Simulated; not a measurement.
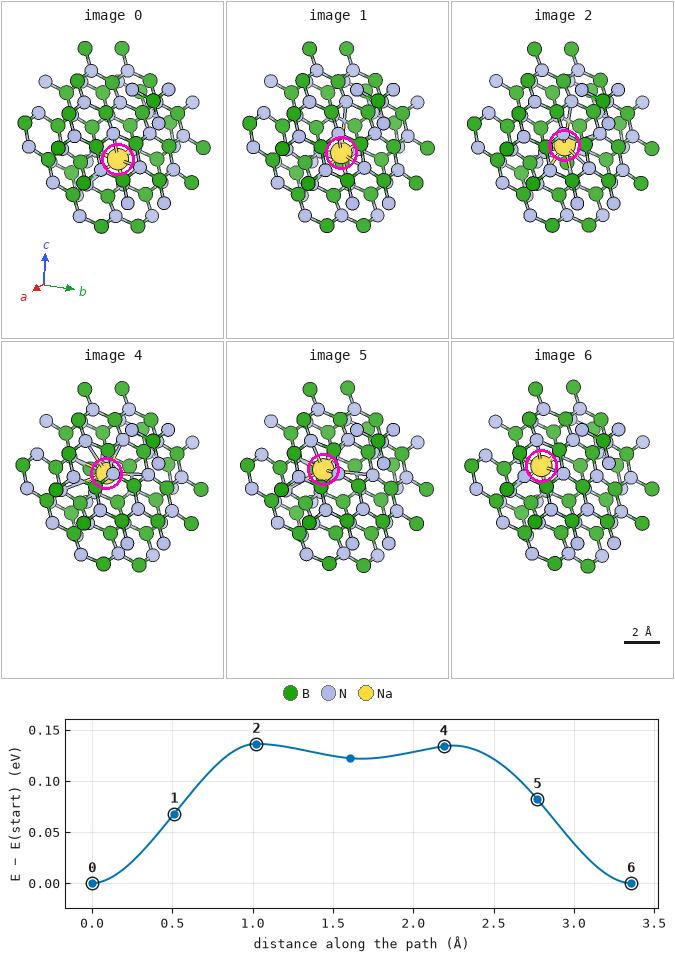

A nudged-elastic-band calculation for a defect cell of composition NaB16N16 (cell charge +1) (33 atoms in the cell). Images are numbered from 0 (start) to 6 (end). The picture is a ball-and-stick view of the atoms within 5.4 Å of the middle of the path, seen slightly off an axis. The moving atom is ringed, with any periodic copies. Bonds to atoms that aren't drawn are left out.

Level of theory: DFT PBE+D3(BJ), scalar-relativistic, plane waves, PAW. Run with plane-wave cutoff 420 eV; k-point mesh 2 × 2 × 2; Gaussian smearing 0.02 eV; 5 movable images; climbing image.

> What happens along the path, and what is the barrier?

The path has more than one stage, and so few images may leave a stage unresolved. The Na atom travels furthest, 2.49 Å from end to end, along [0 −1 1], on a path that bends up to 0.71 Å away from the straight line. At the highest image its nearest neighbour (N) is 2.21 Å away, against 2.19 Å at the start, and the surrounding atoms stand up to 0.19 Å off the mean of their end positions. The two ends have the same energy, and the highest point, image 2, lies 0.136 eV above the start. The profile has 2 maxima (images 2, 4) with a dip at image 3 (+0.122 eV), so the process runs in steps. The band converged in 12 iterations. The largest component of the band force went from 1.9 to 0.02 eV/Å. The climbing image converged on the top of the path. Its curvatures weren't checked.

Limits of the set-up: the periodic images lie only 6.7 Å apart, so the values are limited by the cell's size; the cell is charged, on a uniform background, and energies carry no finite-size correction.

A run of the PBE+D3(BJ) path search behind this (33 atoms in its input) took 6.5 min of wall time on 4 threads of Arm Neoverse V1, with a peak memory of 1.4 GiB. Command: `dft run input.yaml --threads 4 --pin off --max-ram 8192MiB --backend cpu --events-out ev --progress --plain --runs-dir out`. The host was shared, so the time is rough. The program was a development build.
